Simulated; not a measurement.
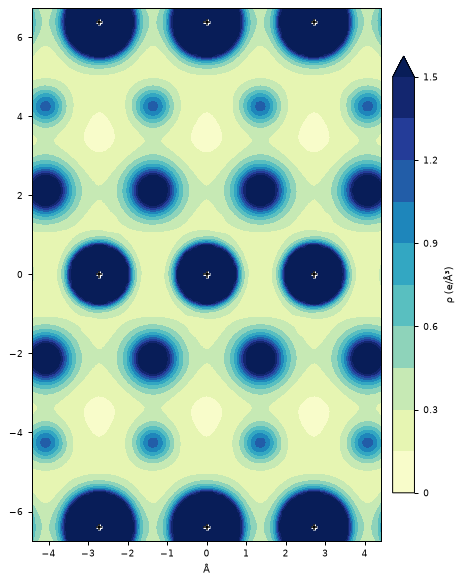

The valence pseudo-density on a plane through atoms (crosses mark nuclei in the plane).

The calculation used DFT, r2SCAN, PAW with the program's default frozen-core files, scalar-relativistic; relaxation of cell and atoms.

Candidates:
A. CuPt, a = 2.72 Å, b = 2.72 Å, c = 12.78 Å, α = 90.00°, β = 90.00°, γ = 120.00°. Space group R-3m; a cell that goes back to a database of computed crystals (as listed there, or changed since), not necessarily the ambient phase; computed without spin polarisation.
B. MgSe, a = 4.17 Å, b = 4.17 Å, c = 6.72 Å, α = 90.00°, β = 90.00°, γ = 120.00°. Space group P6₃mc; a cell that goes back to a database of computed crystals (as listed there, or changed since), not necessarily the ambient phase.
C. Ba2NF, a = 3.88 Å, b = 3.88 Å, c = 18.99 Å, α = 90.00°, β = 90.00°, γ = 120.00°. Space group R-3m; a cell that goes back to a database of computed crystals (as listed there, or changed since), not necessarily the ambient phase; computed pressure about 7 GPa in this cell.

### Which candidate gave the map?

Candidate A: CuPt on the (100) plane of the conventional cell, which holds Cu and Pt. Cu–Cu (2.72 Å): ρ at the midpoint is about 0.22 e/Å³. Pt–Pt (2.72 Å): ρ at the midpoint is about 0.42 e/Å³.

Cost: 3 timed runs behind this (r2SCAN relaxation; inputs of 2 to 4 atoms) took 43 s to 3.1 min of wall time each, on one thread of Intel Xeon Platinum 8488C (Sapphire Rapids). Launch command of the longest: `dft run input.yaml --threads 1 --pin off --max-ram 2560MiB --backend cpu --events-out ev --progress --plain --runs-dir out`. The hosts were shared with other jobs. The program was a development build.
